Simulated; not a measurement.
**Geometry relaxation of InS**

The run: geometry relaxation of InS (Pnnm, 8 atoms in the cell). Method and program: DFT PBE, scalar-relativistic, plane waves, PAW, no spin polarisation.

The structure derives from an entry of the Crystallography Open Database. Figures and captions count atoms from 1; the log counts them from 0 in places.

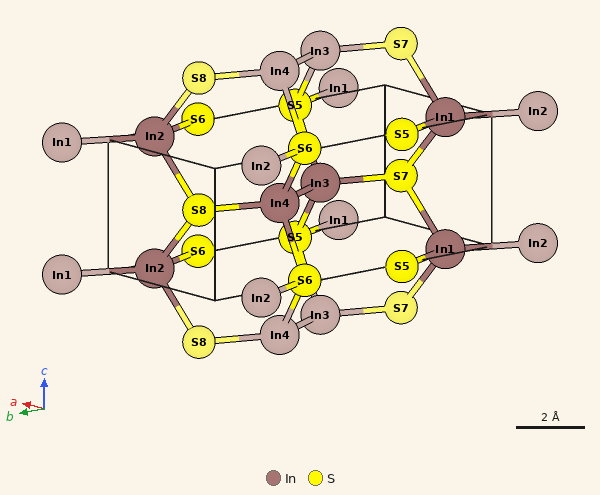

Figure 1. The structure as given in the input (ball-and-stick view of the cell of the calculation, seen at an oblique angle; neighbours outside the cell are drawn fainter; atoms are numbered from 1 in the order of the input). Near neighbours in the crystal (not all of them lie inside the picture): In has 1 In at 2.83 Å and 3 S at 2.55 to 2.58 Å; S has 3 In at 2.55 to 2.58 Å.

### Key numbers

- outcome: converged
- space group (tolerance 0.01 Å): Pnnm (58)
- electrons treated: 76
- free energy: −26003.7421 eV
- Fermi energy: 6.835 eV
- gap on the k-point mesh: 1.47 eV
- pressure: 0.00 GPa
- final volume: 207.96 Å³
- largest force (length of the vector) at the end: 0.003 eV/Å
- final cell: a = 4.860 Å, b = 10.697 Å, c = 4.000 Å, α = 90.00°, β = 90.00°, γ = 90.00°
- hardware: 8 threads of Arm Neoverse V2, 24 GiB of memory available, shared host
- wall time: 9 s (CPU time 70 s)
- peak memory: 1.1 GiB

### Input
```yaml
crystal:
  lattice:
    - [4.8599440168, 0.0, 0.0]
    - [0.0, 10.6969930991, 0.0]
    - [0.0, 0.0, 4.0002161061]
  atoms:
    - { symbol: In, position: [0.1214403428, 0.1204410914, 0.0] }
    - { symbol: In, position: [0.8785596572, 0.8795589086, 0.0] }
    - { symbol: In, position: [0.6214403428, 0.3795589086, 0.5] }
    - { symbol: In, position: [0.3785596572, 0.6204410914, 0.5] }
    - { symbol: S, position: [0.9470180349, 0.3447777766, 0.0] }
    - { symbol: S, position: [0.0529819651, 0.6552222234, 0.0] }
    - { symbol: S, position: [0.4470180349, 0.1552222234, 0.5] }
    - { symbol: S, position: [0.5529819651, 0.8447777766, 0.5] }
basis:
  ecutwfc: 420
kpoints:
  mp_grid: { grid: [6, 4, 8] }
hamiltonian:
  xc: pbe
scf:
  occupations: { method: gaussian, width: 0.02 }
output:
  forces: true
  stress: true
  eigenvalues: true
  write_density: true
  write_potential: true
  elf: true
  volumetric_format: npy
relax:
  adjacent_minimum: "off"
  f_tol: 0.005
  max_steps: 80
  cell: { stress_tol: 0.05 }
```

Launched with:
```bash
dft run input.yaml --threads 8 --pin off --max-ram 22528MiB --backend cpu --events-out ev --progress --plain --runs-dir out
```

### The program's output
```
Engine: dft, aarch64-unknown-linux-gnu
Pseudopotentials: kind: paw
Pseudopotential: In, paw, valence charge 13, recommended cutoff 420 eV (normal), In.paw
Pseudopotential: S, paw, valence charge 6, recommended cutoff 420 eV (normal), S.paw
Functional definition: PBE
  parameter kappa = 0.804
  parameter beta = 0.06672455060314922
  exchange = pbe_x(kappa = kappa, mu = beta*pi^2/3)
  correlation = pbe_c(beta = beta)
Crystal: 8 atoms, lattice volume = 207.958 Å³
Basis set: ecut = 420 eV, 4079 PW (Γ), exchange–correlation on 72×144×54 points (8 copies of the dense FFT grid, shifted against one another)
Bands: 46, of which v1, the nominal top of the filled ones, is band 38 counted from 1 (37 counted from 0)
Symmetry: 8 space group operations
Space group: Pnnm (ITA 58), of the structure as read, at distance tolerance 5.9e-5 Å
k-points: 60 of 192
Non-local potential: In, projectors of the file, l = 0: 2, l = 1: 2, l = 2: 2, l = 3: 2
Non-local potential: S, projectors of the file, l = 0: 2, l = 1: 2, l = 2: 2
PAW form: soft (Blöchl's): semilocal exchange-correlation on the pseudo side does not see the compensation charge
PAW one-centre angular grid: In, 590 points (default); XC on 64 Gauss nodes
PAW one-centre angular grid: S, 110 points (default); XC on 64 Gauss nodes
Initial density: superposition of atomic densities (neutral atoms: chi_scale 0, normalization atom), corrected by the library's trained network
Initial wavefunctions: pseudopotential atomic-orbital guess
Functional: x = pbe(κ = 0.804, μ = 0.2195149727645171), c = pbe(β = 0.06672455060314922)
SCF iter   1: F=—  HF=-26003.743682 eV  |F-HF|=—  |Δ(HF+E_count)|=         —  Δρ=1.66e-3  dr2=1.14e-2  ethr=1.77e-3  ⟨swp⟩=7.0  Hψ=11909  notcnv=0  defer=2
preconditioner: auto → Resta (q_TF=auto, 2.307 Å⁻¹)  ε∞=3.9  [insulator: Δε(μ)=1.460 eV  Ē_g=13.258 eV  σ=0.020 eV  W_gap=1.00  n_scr=42 (ndim 8)  ℏωp=22.4 eV  f_vac=0.001  D(μ)=0.00/eV (n_scr^D=0)  ε∞_Penn≈3.9]
SCF iter   2: F=—  HF=-26003.741809 eV  |F-HF|=—  |Δ(HF+E_count)|=   1.87e-3  Δρ=8.13e-4  dr2=2.33e-3  ethr=1.50e-5  ⟨swp⟩=2.5  Hψ=5740  notcnv=0  defer=165
SCF iter   3: F=—  HF=-26003.741841 eV  |F-HF|=—  |Δ(HF+E_count)|=   3.16e-5  Δρ=1.61e-4  dr2=8.11e-5  ethr=3.06e-6  ⟨swp⟩=2.0  Hψ=3532  notcnv=0  defer=165
SCF iter   4: F=—  HF=-26003.742083 eV  |F-HF|=—  |Δ(HF+E_count)|=   2.43e-4  Δρ=5.68e-5  dr2=8.52e-6  ethr=1.07e-7  ⟨swp⟩=3.0  Hψ=4858  notcnv=0  defer=165
SCF iter   5: F=—  HF=-26003.742091 eV  |F-HF|=—  |Δ(HF+E_count)|=   7.15e-6  Δρ=1.44e-5  dr2=4.71e-7  ethr=1.12e-8  ⟨swp⟩=3.0  Hψ=4875  notcnv=0  defer=165
SCF iter   6: F=-26003.742091 eV  HF=-26003.742091 eV  |F-HF|=3.13e-8  |Δ(HF+E_count)|=   5.46e-7  Δρ=4.01e-6  dr2=4.97e-8  ethr=1.32e-10  ⟨swp⟩=13.1  Hψ=21174  notcnv=0
SCF 1 converged in 6 iterations: F = -26003.742091 eV  dr2 = 4.97e-8
  greatest PAW one-centre occupation: 0.983 electrons in one spin orbital (limit 2), on the In atom at site 3 (counted from 0), in its partial waves of l = 2
relax step   1: F+E_penalty+E_count = -26003.74209116 eV  Δ(F+E_penalty+E_count) = +0.000e0 eV  max|allowed force component| = 2.936e-3 eV/Å  Δτ_max = 0.0000 Å  P = +0.003 GPa  Ω = 207.958 Å³  (6 SCF iters, dr2 threshold 1.00e-7 eV, accepted)
Initial density: handed on by an earlier stage of this run
Initial wavefunctions: pseudopotential atomic-orbital guess (no wavefunctions were taken with the density)
iter 1 solved again at ethr=2.18e-8 eV; its pass at ethr=3.10e-3 eV (dr2=1.66e-5 eV) is discarded
SCF iter   1: F=—  HF=-26003.741895 eV  |F-HF|=—  |Δ(HF+E_count)|=         —  Δρ=4.01e-6  dr2=4.67e-8  ethr=2.18e-8  ⟨swp⟩=3.5  Hψ=20356  notcnv=0
preconditioner: auto → Resta (q_TF=auto, 2.307 Å⁻¹)  ε∞=3.9  [insulator: Δε(μ)=1.474 eV  Ē_g=13.251 eV  σ=0.020 eV  W_gap=1.00  n_scr=42 (ndim 8)  ℏωp=22.4 eV  f_vac=0.000  D(μ)=0.00/eV (n_scr^D=0)  ε∞_Penn≈3.9]
SCF iter   2: F=—  HF=-26003.742091 eV  |F-HF|=—  |Δ(HF+E_count)|=   1.96e-4  Δρ=2.39e-6  dr2=1.93e-8  ethr=6.14e-11  ⟨swp⟩=2.0  Hψ=5040  notcnv=0
SCF iter   3: F=—  HF=-26003.742091 eV  |F-HF|=—  |Δ(HF+E_count)|=   2.57e-8  Δρ=9.12e-7  dr2=2.34e-9  ethr=2.53e-11  ⟨swp⟩=2.0  Hψ=3712  notcnv=0
SCF iter   4: F=—  HF=-26003.742091 eV  |F-HF|=—  |Δ(HF+E_count)|=   2.55e-9  Δρ=3.07e-7  dr2=2.43e-10  ethr=3.07e-12  ⟨swp⟩=2.0  Hψ=3652  notcnv=0
iter 5 did not close the SCF: its close was put off for the readings that it lacked (scf_convergence_deferred on its scf_iter line)
SCF iter   5: F=-26003.742091 eV  HF=-26003.742091 eV  |F-HF|=1.09e-11  |Δ(HF+E_count)|=  2.40e-10  Δρ=9.31e-8  dr2=1.30e-11  ethr=1.00e-12  ⟨swp⟩=2.1  Hψ=3602  notcnv=0
SCF iter   6: F=-26003.742091 eV  HF=-26003.742091 eV  |F-HF|=0.00e0  |Δ(HF+E_count)|=    0.00e0  Δρ=2.31e-8  dr2=7.28e-13  ethr=1.00e-12  ⟨swp⟩=4.3  Hψ=12609  notcnv=0
SCF 2 converged in 6 iterations: F = -26003.742091 eV  dr2 = 7.28e-13
  greatest PAW one-centre occupation: 0.983 electrons in one spin orbital (limit 2), on the In atom at site 1 (counted from 0), in its partial waves of l = 2
relax step   2: F+E_penalty+E_count = -26003.74209118 eV  Δ(F+E_penalty+E_count) = -2.086e-8 eV  max|allowed force component| = 3.028e-3 eV/Å  Δτ_max = 0.0000 Å  P = +0.003 GPa  Ω = 207.958 Å³  stress off target by 2.33e-2 GPa  SCF on the basis re-selected at this cell (its energy is not comparable with the rows above)  (6 SCF iters)
```

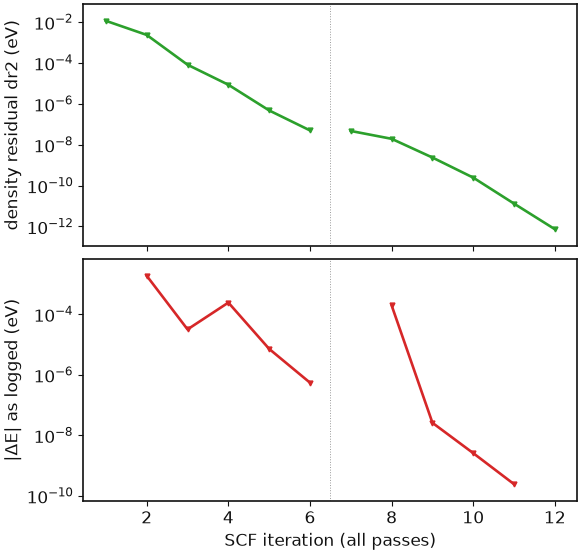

Figure 2. Convergence of the self-consistent field: density residual dr2 and size of the energy change against the SCF iteration. The dotted lines part the SCF passes of the relaxation: geometry steps, rejected trials and re-solves on a re-selected basis. The passes take 6 and 6 iterations.

```
basis re-selected at this cell: Δ(F+E_penalty+E_count) = -2.086e-8 eV, ΔP = +0.000 GPa vs the last step (what re-selecting the basis moved, of the pressure what is left beyond the Pulay correction that the steps carried, after the strain that the cell walked since its last selection, with what the two solves' SCF thresholds leave and, on support functions, any second-order correction that the steps lacked; it is no measure of the basis error at this ecutwfc). This SCF's stress stands 2.33e-2 GPa from its target on what of the cell is left free (relax.cell.stress_tol is 5.00e-2 GPa) and its largest allowed force component is 3.03e-3 eV/Å (relax.f_tol is 5.00e-3 eV/Å): within both
SCF converged after 6 iterations
Free energy (F): -26003.742091 eV
Harris-Foulkes:  -26003.742091 eV  (|F-HF|=0.00e0)
Internal energy: -26003.742091 eV  (E = F + TS)
E sigma→0 (E₀):  -26003.742091 eV
Fermi energy:    6.834769 eV
--- Per-component energies (eV) ---
  E_band       = -256.355481
  E_kinetic    = 1394.074841
  E_local      = -5783.858929  (includes V_loc(G=0)·N_el)
  E_nonlocal   = 1584.415839
  E_hartree    = 2264.116483
  E_xc         = -1246.559815
  E_vxc        = -742.827333  (∫ρ·V_xc dr)
  E_paw        = -19023.039287  (= ΣΔE_a)
  E_vpaw       = -1236.393022  (= ΣTr[D̂ρ^β])
  E_aug_tail   = 0.000109  (compensation charges beyond the density's cutoff)
  E_ewald      = -5192.891332
  E_smearing   = -0.000000  (= −TS)
  E_closure    = -0.000000  (closes the sum)
  Σ components = -26003.742091   (vs F -26003.742091, Δ=0.00e0)
--- Forces (eV/Å), atoms counted from 1 ---
  atom   1  In     0.00111854     0.00302829     0.00000000
  atom   2  In    -0.00111854    -0.00302829     0.00000000
  atom   3  In     0.00111854    -0.00302829     0.00000000
  atom   4  In    -0.00111854     0.00302829     0.00000000
  atom   5  S     -0.00137986     0.00065042     0.00000000
  atom   6  S      0.00137986    -0.00065042     0.00000000
  atom   7  S     -0.00137986    -0.00065042     0.00000000
  atom   8  S      0.00137986     0.00065042     0.00000000
  max |Σ_I F_I| component: 8.67e-19 eV/Å
--- Stress (GPa, compression-positive) ---
        0.023259       0.000000       0.000000
        0.000000      -0.018109       0.000000
        0.000000       0.000000       0.003497
  P = ⅓ Tr σ = 0.0029 GPa (0.029 kbar)
--- Band table (eV; the first three rows and the last of 60) ---
  k-point 0: bands = ["-8.1215", "-8.1138", "-7.9543", "-7.8622", "-7.8106", "-7.7953", "-7.7885", "-7.7540", "-7.7389", "-7.7363", "-7.7262", "-7.7184", "-7.6795", "-7.6774", "-7.6769", "-7.5975", "-7.5689", "-7.5322", "-7.4758", "-7.4466", "-6.6438", "-6.3375", "-5.2059", "-4.8092", "0.4323", "1.5494", "2.3008", "2.6459", "3.5234", "3.5656", "3.7891", "4.1370", "4.3083", "4.4827", "4.8614", "5.2387", "5.3562", "5.7527", "7.7146", "8.8406", "9.5341", "9.8369", "10.3745", "10.4144", "10.6953", "11.3346"]
  k-point 1: bands = ["-8.1171", "-8.1095", "-7.9495", "-7.8759", "-7.8370", "-7.8237", "-7.7864", "-7.7840", "-7.7489", "-7.7317", "-7.7136", "-7.6990", "-7.6884", "-7.6865", "-7.6633", "-7.5953", "-7.5718", "-7.5485", "-7.4696", "-7.4363", "-6.5162", "-6.2200", "-5.1720", "-4.7911", "0.3722", "1.4956", "2.2195", "2.5733", "3.4352", "3.5565", "3.6642", "3.8771", "4.1263", "4.6342", "4.7502", "5.1726", "5.3947", "5.6801", "8.0051", "8.8845", "10.0198", "10.2054", "10.2717", "10.4699", "10.5075", "10.9032"]
  k-point 2: bands = ["-8.1084", "-8.0980", "-7.9451", "-7.9268", "-7.8996", "-7.8996", "-7.7954", "-7.7692", "-7.7609", "-7.7162", "-7.7006", "-7.6989", "-7.6912", "-7.6738", "-7.6448", "-7.5958", "-7.5780", "-7.5721", "-7.4532", "-7.4223", "-6.1899", "-5.9125", "-5.1139", "-4.7765", "0.1990", "1.3312", "1.5975", "2.7755", "2.8035", "3.3741", "3.6245", "3.8911", "4.0603", "4.6706", "4.8518", "5.1408", "5.3976", "5.4576", "8.5273", "8.9789", "9.0441", "9.9343", "10.3068", "10.5757", "10.6309", "11.4677"]
  k-point 59: bands = ["-8.1022", "-8.1022", "-8.0852", "-8.0852", "-7.9178", "-7.9178", "-7.8054", "-7.8054", "-7.7186", "-7.7186", "-7.6926", "-7.6926", "-7.6509", "-7.6509", "-7.6069", "-7.6069", "-7.5806", "-7.5806", "-7.4200", "-7.4200", "-5.2066", "-5.2066", "-5.0129", "-5.0129", "0.7576", "0.7576", "0.9973", "0.9973", "3.0905", "3.0905", "3.1859", "3.1859", "3.9344", "3.9344", "4.0737", "4.0737", "5.6167", "5.6167", "8.0333", "8.0333", "9.9917", "9.9917", "10.1966", "10.1966", "12.3306", "12.3306"]
--- Relaxed structure (1 steps of the walk, 1 accepted, 1 SCFs on fresh bases) ---
  F+E_penalty+E_count = -26003.74209118 eV   max|allowed force component| = 3.028e-3 eV/Å   (the final SCF, on the basis selected at the relaxed cell)
  cell:  # Å, volume = 207.9584 Å³
    - [4.8599440168, 0.0, 0.0]
    - [0.0, 10.6969930991, 0.0]
    - [0.0, 0.0, 4.0002161061]
  atoms:
    - { symbol: In, position: [0.1214403428, 0.12044109140000002, 0.0] }
    - { symbol: In, position: [0.8785596572, 0.8795589086, 0.0] }
    - { symbol: In, position: [0.6214403428, 0.3795589086000001, 0.5] }
    - { symbol: In, position: [0.3785596572, 0.6204410914, 0.5] }
    - { symbol: S, position: [0.9470180348999999, 0.34477777660000003, 0.0] }
    - { symbol: S, position: [0.05298196509999999, 0.6552222234, 0.0] }
    - { symbol: S, position: [0.44701803489999997, 0.15522222340000003, 0.5] }
    - { symbol: S, position: [0.5529819651, 0.8447777766000001, 0.5] }
```

### Trajectory as extended XYZ (Å, eV, eV/Å), 2 frames, from step=1 to step=2
```
8
Lattice="4.8599 0.0000 0.0000 0.0000 10.6970 0.0000 0.0000 0.0000 4.0002" Properties=species:S:1:pos:R:3:forces:R:3 step=1 energy=-26003.74209 pressure_GPa=0.00
In    0.5902    1.2884    0.0000    0.0011   0.0029   0.0000
In    4.2698    9.4086    0.0000   -0.0011  -0.0029   0.0000
In    3.0202    4.0601    2.0001    0.0011  -0.0029   0.0000
In    1.8398    6.6369    2.0001   -0.0011   0.0029   0.0000
S     4.6025    3.6881    0.0000   -0.0014   0.0007   0.0000
S     0.2575    7.0089    0.0000    0.0014  -0.0007   0.0000
S     2.1725    1.6604    2.0001   -0.0014  -0.0007   0.0000
S     2.6875    9.0366    2.0001    0.0014   0.0007   0.0000
8
Lattice="4.8599 0.0000 0.0000 0.0000 10.6970 0.0000 0.0000 0.0000 4.0002" Properties=species:S:1:pos:R:3:forces:R:3 step=2 energy=-26003.74209 pressure_GPa=0.00
In    0.5902    1.2884    0.0000    0.0011   0.0030   0.0000
In    4.2698    9.4086    0.0000   -0.0011  -0.0030   0.0000
In    3.0202    4.0601    2.0001    0.0011  -0.0030   0.0000
In    1.8398    6.6369    2.0001   -0.0011   0.0030   0.0000
S     4.6025    3.6881    0.0000   -0.0014   0.0006   0.0000
S     0.2575    7.0089    0.0000    0.0014  -0.0006   0.0000
S     2.1725    1.6604    2.0001   -0.0014  -0.0006   0.0000
S     2.6875    9.0366    2.0001    0.0014   0.0006   0.0000
```

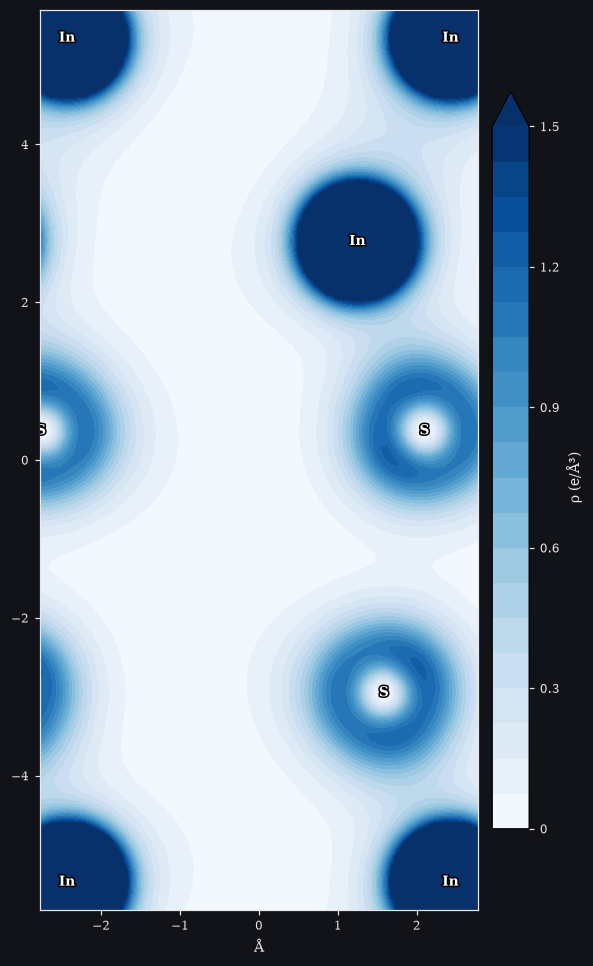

Figure 3. Valence charge density (pseudo) on the (001) plane of the conventional cell. In–S (2.55 Å): ρ is about 0.43 e/Å³ halfway. In–In (2.83 Å): ρ at the midpoint is about 0.32 e/Å³. Away from the nuclei the density in this plane falls to 0.02 e/Å³ at its lowest. The plotted fields are those of the smooth pseudo-waves, so they aren't physical inside the PAW spheres.

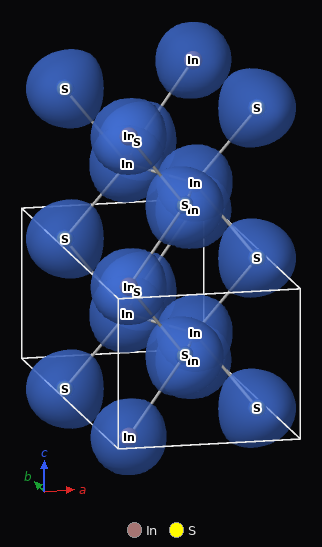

Figure 4. Isosurface of the valence charge density (pseudo) at 0.5 e/Å³ (blue), seen at an oblique angle. Sticks mark near contacts. The outline is the cell set on symmetry axes. At this value the density breaks into separate islands; it holds about 70 % of the electrons treated as valence (semicore included). It is pinched off along the In–S (2.55 Å) and In–In (2.83 Å) contacts. On the grid the lowest density along these lines, outside the cores, is 0.42 e/Å³ (In–S, 2.55 Å) and 0.32 e/Å³ (In–In, 2.83 Å).
